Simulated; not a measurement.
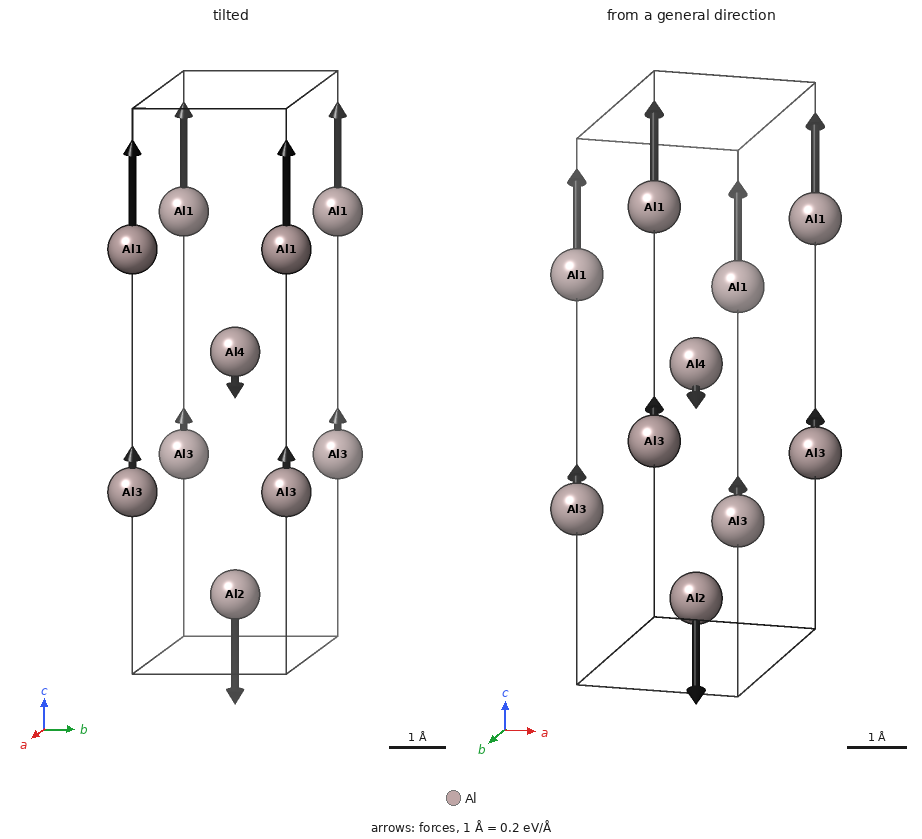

Drawn in the spheres-only manner and seen slightly off an axis and from a general direction. The edges of the simulation cell are marked. The arrows are the computed forces on the atoms.

System: Al. Electronic-structure method: DFT PBEsol, scalar-relativistic, plane waves, PAW. Parameters: an energy cutoff of 420 eV, 22×22×7 k-mesh, Gaussian smearing of 0.15 eV, no spin polarisation.

Is this an equilibrium geometry?

Answer. No. The atoms still feel forces of up to about 0.33 eV/Å, far above a usual threshold of 0.01 to 0.03 eV/Å.

Which atom carries the strongest force?

Answer. Al1 and Al2, about 0.33 eV/Å.

The structure comes from a structure listed in the Materials Project. The crystal was then opened or pressed together across a cut. It was the input of a calculation with the program.

Timing: the PBEsol single point behind this (4 atoms in its input) took 5 s on 2 threads of AMD EPYC 9R45 (Zen 5), with a peak memory of 0.7 GiB. The host was shared, and the program was a development build.
